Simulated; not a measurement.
**Two runs on SnO2**

System: SnO2 (P6₃/mmc, 6 atoms in the cell).
Method of run A: DFT, LDA, dispersion d3bj, plane waves, PAW, no spin polarisation.

The structure derives from a Materials Project entry. Text and figures count atoms from 1; the logs count them from 0 in places.

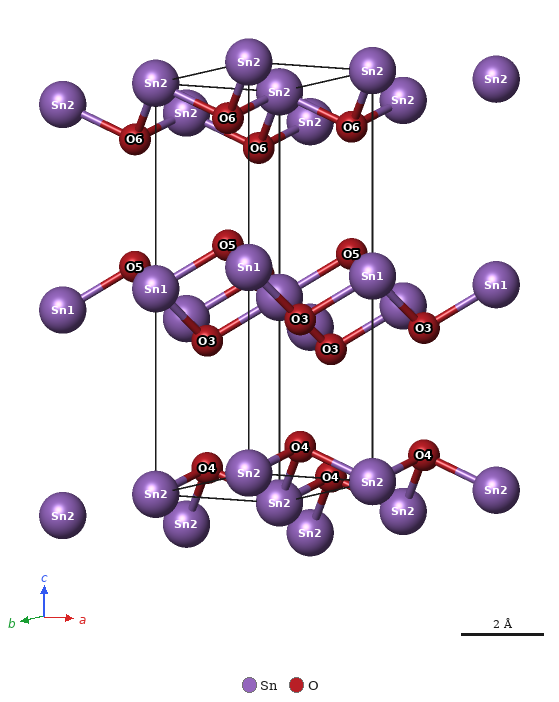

**Figure 1.** The structure (ball-and-stick view of the cell of the calculation, repeated 2 × 2 × 1, seen at an oblique angle; atoms are numbered from 1 in the order of the input). An atom can appear more than once, as a periodic image.

**The input, run A**
```yaml
crystal:
  lattice:
    - [3.1699696454, 0.0, 0.0]
    - [-1.5849848227, 2.7452742421, 0.0]
    - [0.0, 0.0, 10.4142336161]
  atoms:
    - { symbol: Sn, position: [0.0, 0.0, 0.5] }
    - { symbol: Sn, position: [0.0, 0.0, 0.0] }
    - { symbol: O, position: [0.6666666667, 0.3333333333, 0.4048060831] }
    - { symbol: O, position: [0.6666666667, 0.3333333333, 0.0951939169] }
    - { symbol: O, position: [0.3333333333, 0.6666666667, 0.5951939169] }
    - { symbol: O, position: [0.3333333333, 0.6666666667, 0.9048060831] }
basis:
  ecutwfc: "550 eV"
kpoints:
  mp_grid: { grid: [12, 12, 2] }
hamiltonian:
  xc: lda
  dispersion: d3bj
scf:
  occupations: { method: gaussian, width: 0.05 }
output:
  forces: true
  eigenvalues: true
  stress: true
```

Launched with:
```bash
dft run input.yaml --threads 2 --pin off --max-ram 5120MiB --backend cpu --events-out ev --progress --plain --runs-dir out
```

Hardware: 2 threads of Arm Neoverse N1, 24 GiB of memory available, shared host.

**Output, shortened to warnings, some set-up lines, iterations and results (run A)**
```
Warning: the engine holds no damping parameters fitted to this dispersion correction and functional, so the run takes those fitted to pbe (hamiltonian.dispersion, under Limitations)
Basis set: ecut = 550 eV, 2619 PW (Γ)
Symmetry: 24 space group operations
k-points: 38 of 288
Initial density: superposition of atomic densities (neutral atoms: chi_scale 0, normalization atom), corrected by the library's trained network
[...]
SCF iter   1: F=—  HF=-13980.072040 eV  |F-HF|=—  |Δ(HF+E_count)|=         —  Δρ=1.61e-2  dr2=2.03e-1  ethr=1.77e-3  ⟨swp⟩=6.7  Hψ=5615  notcnv=0
SCF iter   2: F=—  HF=-13980.015674 eV  |F-HF|=—  |Δ(HF+E_count)|=   5.64e-2  Δρ=4.87e-3  dr2=7.93e-3  ethr=3.91e-4  ⟨swp⟩=2.0  Hψ=2016  notcnv=0  defer=71
SCF iter   3: F=—  HF=-13980.012918 eV  |F-HF|=—  |Δ(HF+E_count)|=   2.76e-3  Δρ=1.98e-3  dr2=2.14e-3  ethr=1.52e-5  ⟨swp⟩=2.0  Hψ=2234  notcnv=0  defer=33
SCF iter   4: F=—  HF=-13980.012254 eV  |F-HF|=—  |Δ(HF+E_count)|=   6.64e-4  Δρ=3.56e-4  dr2=1.32e-4  ethr=4.12e-6  ⟨swp⟩=2.0  Hψ=2053  notcnv=0  defer=33
SCF iter   5: F=—  HF=-13980.012260 eV  |F-HF|=—  |Δ(HF+E_count)|=   5.83e-6  Δρ=9.12e-5  dr2=1.06e-5  ethr=2.53e-7  ⟨swp⟩=2.6  Hψ=1566  notcnv=0  defer=33
SCF iter   6: F=—  HF=-13980.012265 eV  |F-HF|=—  |Δ(HF+E_count)|=   4.81e-6  Δρ=1.75e-5  dr2=2.67e-7  ethr=2.03e-8  ⟨swp⟩=2.0  Hψ=1551  notcnv=0  defer=33
SCF iter   7: F=-13980.012265 eV  HF=-13980.012265 eV  |F-HF|=6.84e-9  |Δ(HF+E_count)|=   1.93e-7  Δρ=2.86e-6  dr2=6.99e-9  ethr=1.92e-10  ⟨swp⟩=9.7  Hψ=5645  notcnv=0
SCF 1 converged in 7 iterations: F = -13980.012265 eV  dr2 = 6.99e-9
SCF converged after 7 iterations
Free energy (F): -13980.012265 eV
Harris-Foulkes:  -13980.012265 eV  (|F-HF|=6.84e-9)
Internal energy: -13980.012265 eV  (E = F + TS)
E sigma→0 (E₀):  -13980.012265 eV
Fermi energy:    6.248352 eV
--- Per-component energies (eV) ---
  E_band       = -317.487824
  E_kinetic    = 1077.678968
  E_local      = -4720.506475  (includes V_loc(G=0)·N_el)
  E_nonlocal   = 150.664773
  E_hartree    = 2314.480809
  E_xc         = -1042.114441
  E_vxc        = -564.315477  (∫ρ·V_xc dr)
  E_paw        = -8599.293407  (= ΣΔE_a)
  E_vpaw       = -889.974819  (= ΣTr[D̂ρ^β])
  E_aug_tail   = 0.002492  (compensation charges beyond the density's cutoff)
  E_ewald      = -3161.156454
  E_disp       = -1.006014  (pairwise vdW)
  E_core_change = 1.237482  (= ΣΔE_core)
  E_smearing   = -0.000000  (= −TS)
  E_closure    = 0.000000  (closes the sum)
  Σ components = -13980.012265   (vs F -13980.012265, Δ=0.00e0)
--- Forces (eV/Å), atoms counted from 1 ---
  atom   1  Sn     0.00000000     0.00000000     0.00000000
  atom   2  Sn     0.00000000     0.00000000     0.00000000
  atom   3  O      0.00000000    -0.00000000    -0.00180553
  atom   4  O     -0.00000000    -0.00000000     0.00180553
  atom   5  O      0.00000000     0.00000000     0.00180553
  atom   6  O      0.00000000     0.00000000    -0.00180553
  max |Σ_I F_I| component: 9.25e-18 eV/Å
--- Stress (GPa, compression-positive) ---
       -1.906629       0.000000       0.000000
        0.000000      -1.906629       0.000000
        0.000000       0.000000      -1.956709
  P = ⅓ Tr σ = -1.9233 GPa (-19.233 kbar)
```

The input of run B differs as follows (lines with − go, lines with + come):
```diff
-  ecutwfc: "550 eV"
+  ecutwfc: 420
-  dispersion: d3bj
+  write_density: true
+  write_potential: true
+  elf: true
+  volumetric_format: npy
```

Predict how the results change.

The total energies belong to different models, so their difference says nothing on which is more stable or more accurate. The pressure goes from −1.92 to −0.01 GPa. The number of SCF iterations is the same. The plane waves at Γ go from 2619 to 1763.

**Output, shortened to warnings, some set-up lines, iterations and results (run B)**
```
Basis set: ecut = 420 eV, 1763 PW (Γ)
Symmetry: 24 space group operations
k-points: 38 of 288
Initial density: superposition of atomic densities (neutral atoms: chi_scale 0, normalization atom), corrected by the library's trained network
[...]
SCF iter   1: F=—  HF=-13979.015841 eV  |F-HF|=—  |Δ(HF+E_count)|=         —  Δρ=1.61e-2  dr2=2.04e-1  ethr=1.77e-3  ⟨swp⟩=6.7  Hψ=5530  notcnv=0
SCF iter   2: F=—  HF=-13978.959040 eV  |F-HF|=—  |Δ(HF+E_count)|=   5.68e-2  Δρ=4.60e-3  dr2=7.61e-3  ethr=3.93e-4  ⟨swp⟩=2.0  Hψ=2027  notcnv=0  defer=71
SCF iter   3: F=—  HF=-13978.956688 eV  |F-HF|=—  |Δ(HF+E_count)|=   2.35e-3  Δρ=1.90e-3  dr2=1.99e-3  ethr=1.46e-5  ⟨swp⟩=2.0  Hψ=2209  notcnv=0  defer=71
SCF iter   4: F=—  HF=-13978.956115 eV  |F-HF|=—  |Δ(HF+E_count)|=   5.73e-4  Δρ=3.64e-4  dr2=1.38e-4  ethr=3.83e-6  ⟨swp⟩=2.0  Hψ=2029  notcnv=0  defer=71
SCF iter   5: F=—  HF=-13978.956120 eV  |F-HF|=—  |Δ(HF+E_count)|=   5.00e-6  Δρ=8.91e-5  dr2=1.03e-5  ethr=2.66e-7  ⟨swp⟩=2.4  Hψ=1554  notcnv=0  defer=71
SCF iter   6: F=—  HF=-13978.956126 eV  |F-HF|=—  |Δ(HF+E_count)|=   5.26e-6  Δρ=1.59e-5  dr2=2.39e-7  ethr=1.98e-8  ⟨swp⟩=2.0  Hψ=1553  notcnv=0  defer=71
SCF iter   7: F=-13978.956126 eV  HF=-13978.956126 eV  |F-HF|=6.14e-9  |Δ(HF+E_count)|=   2.05e-7  Δρ=3.09e-6  dr2=7.44e-9  ethr=1.92e-10  ⟨swp⟩=15.1  Hψ=9607  notcnv=0
SCF 1 converged in 7 iterations: F = -13978.956126 eV  dr2 = 7.44e-9
SCF converged after 7 iterations
Free energy (F): -13978.956126 eV
Harris-Foulkes:  -13978.956126 eV  (|F-HF|=6.14e-9)
Internal energy: -13978.956126 eV  (E = F + TS)
E sigma→0 (E₀):  -13978.956126 eV
Fermi energy:    6.247552 eV
--- Per-component energies (eV) ---
  E_band       = -317.506972
  E_kinetic    = 1078.638534
  E_local      = -4720.561477  (includes V_loc(G=0)·N_el)
  E_nonlocal   = 149.810408
  E_hartree    = 2314.439364
  E_xc         = -1042.359334
  E_vxc        = -564.641764  (∫ρ·V_xc dr)
  E_paw        = -8599.014519  (= ΣΔE_a)
  E_vpaw       = -889.643655  (= ΣTr[D̂ρ^β])
  E_aug_tail   = 0.009870  (compensation charges beyond the density's cutoff)
  E_ewald      = -3161.156454
  E_core_change = 1.237482  (= ΣΔE_core)
  E_smearing   = -0.000000  (= −TS)
  E_closure    = 0.000000  (closes the sum)
  Σ components = -13978.956126   (vs F -13978.956126, Δ=0.00e0)
--- Forces (eV/Å), atoms counted from 1 ---
  atom   1  Sn    -0.00000000    -0.00000000     0.00000000
  atom   2  Sn    -0.00000000     0.00000000     0.00000000
  atom   3  O     -0.00000000    -0.00000000    -0.00030555
  atom   4  O     -0.00000000    -0.00000000     0.00030555
  atom   5  O      0.00000000     0.00000000     0.00030555
  atom   6  O     -0.00000000     0.00000000    -0.00030555
  max |Σ_I F_I| component: 9.25e-18 eV/Å
--- Stress (GPa, compression-positive) ---
        0.000886       0.000000       0.000000
        0.000000       0.000886       0.000000
        0.000000       0.000000      -0.038154
  P = ⅓ Tr σ = -0.0121 GPa (-0.121 kbar)
```

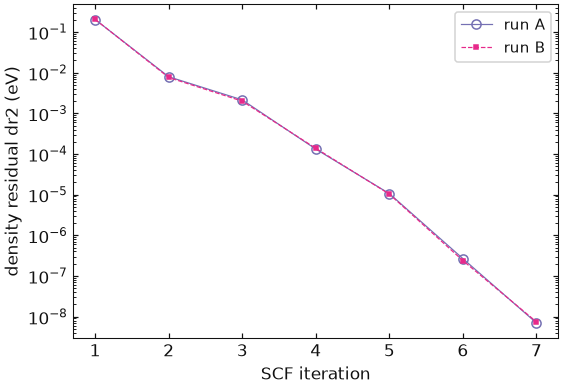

**Figure 2.** Convergence of the two runs: density residual dr2 against the SCF iteration. Run A takes 7 iterations in all, and run B takes 7.

**The two runs side by side**

```csv
quantity,run A,run B
outcome,converged,converged
free energy per atom (eV),−2330.0020,−2329.8260
gap on the mesh (eV),2.26,2.26
pressure (GPa),−1.92,−0.01
largest force (eV/Å),0.002,0.000
SCF iterations,7,7
irreducible k-points,38,38
plane waves at Γ,2619,1763
wall time (shared host),8.2 s,6.5 s
```

For run A: Warnings: the dispersion correction has no parameters fitted for this combination and takes those fitted for PBE.
